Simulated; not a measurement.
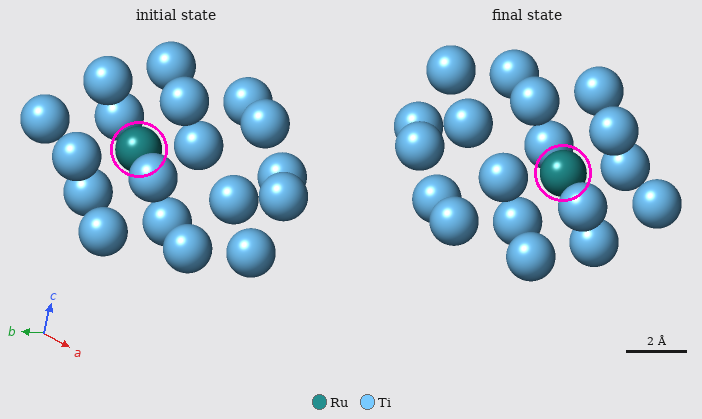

The two relaxed end points of a path for a defect cell of composition Ti14Ru (15 atoms in the cell). The picture is a spheres-only view of the atoms within 4.3 Å of the middle of the path, seen from a free direction. The moving atom is ringed, with any periodic copies.

Method: DFT PBE, scalar-relativistic, plane waves, PAW.

The input:
```yaml
crystal:
  lattice:
    - [4.112035046, 4.112035046, -4.112035046]
    - [-4.112035046, -4.112035046, -4.112035046]
    - [-4.112035046, 4.112035046, 4.112035046]
  atoms:
    - { symbol: Ru, position: [0.2599719973, 0.7400280027, 0.0] }
    - { symbol: Ti, position: [0.7123064689, 0.2876935311, 0.0] }
    - { symbol: Ti, position: [0.7475925902, 0.733185885, 0.4807784752] }
    - { symbol: Ti, position: [0.0576571451, 0.7917931857, 0.2487599454] }
    - { symbol: Ti, position: [0.2520868549, 0.5000503761, 0.2500324234] }
    - { symbol: Ti, position: [0.4569667597, 0.1911028003, 0.2487599454] }
    - { symbol: Ti, position: [0.7499820473, -0.0020544315, 0.2500324234] }
    - { symbol: Ti, position: [-0.0328474249, 0.0328474249, 0.0] }
    - { symbol: Ti, position: [0.4999496239, 0.7479131451, 0.7499675766] }
    - { symbol: Ti, position: [0.8088971997, 0.5430332403, 0.7512400546] }
    - { symbol: Ti, position: [-0.015634987, 0.474003636, 0.458368649] }
    - { symbol: Ti, position: [0.266814115, 0.2524074098, 0.5192215248] }
    - { symbol: Ti, position: [0.525996364, 0.015634987, 0.541631351] }
    - { symbol: Ti, position: [0.0020544315, 0.2500179527, 0.7499675766] }
    - { symbol: Ti, position: [0.2082068143, -0.0576571451, 0.7512400546] }
basis:
  ecutwfc: 420
  xc_grid: 2
kpoints:
  mp_grid: { grid: [4, 4, 4], shift: [0.5, 0.5, 0.5] }
hamiltonian:
  xc: pbe
scf:
  occupations: { method: gaussian, width: 0.1 }
output:
  forces: true
neb:
  images: 5
  f_tol: 0.05
  max_iterations: 70
  order_check: false
  final_atoms:
    - { symbol: Ru, position: [0.4900284565, 0.5099715435, 0.0] }
    - { symbol: Ti, position: [0.7828475369, 0.2171524631, 0.0] }
    - { symbol: Ti, position: [0.7656345739, 0.7759966827, 0.5416312566] }
    - { symbol: Ti, position: [-0.0588969602, 0.7069667484, 0.2487600605] }
    - { symbol: Ti, position: [0.2500509153, 0.5020877193, 0.2500322999] }
    - { symbol: Ti, position: [0.5417933122, 0.3076570207, 0.2487600605] }
    - { symbol: Ti, position: [0.7479445806, -1.86154e-05, 0.2500322999] }
    - { symbol: Ti, position: [0.0376928155, -0.0376928155, 0.0] }
    - { symbol: Ti, position: [0.4979122807, 0.7499490847, 0.7499677001] }
    - { symbol: Ti, position: [0.6923429793, 0.4582066878, 0.7512399395] }
    - { symbol: Ti, position: [0.0024076749, 0.5168133499, 0.5192210248] }
    - { symbol: Ti, position: [0.2240033173, 0.2343654261, 0.4583687434] }
    - { symbol: Ti, position: [0.4831866501, -0.0024076749, 0.4807789752] }
    - { symbol: Ti, position: [1.86154e-05, 0.2520554194, 0.7499677001] }
    - { symbol: Ti, position: [0.2930332516, 0.0588969602, 0.7512399395] }
```

Launched with:
```bash
dft run input.yaml --threads 4 --pin off --max-ram 8192MiB --backend cpu --events-out ev --progress --plain --runs-dir out
```

**What barrier does the band find between them, and by what path?**

The two ends have the same energy, and the highest point, image 3, lies 0.75 eV above the start. The Ru atom travels furthest, 2.68 Å from end to end, along [1 −1 0], on a straight line. At the highest image its nearest neighbour (Ti) is 2.56 Å away, against 2.64 Å at the start, and the surrounding atoms stand up to 0.11 Å off the mean of their end positions. The band is converged.

Energies of the converged images:

```
image  path (Å)  E (eV)
    0      0.00   0.000
    1      0.65   0.209
    2      1.31   0.623
    3      1.97   0.746
    4      2.63   0.623
    5      3.29   0.209
    6      3.94   0.000
```

The geometry at the top of the path:

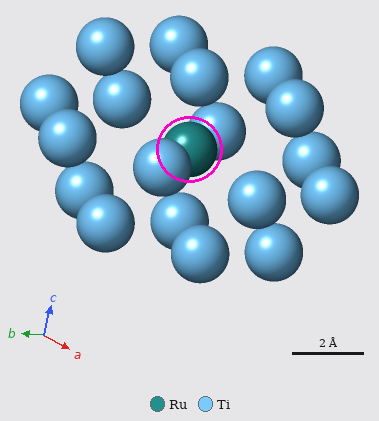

Limits of the set-up: the periodic images lie only 7.1 Å apart, so the values are limited by the cell's size.

The run took 28 min on 4 threads of Arm Neoverse V1 (shared host), peak memory 4.1 GiB.
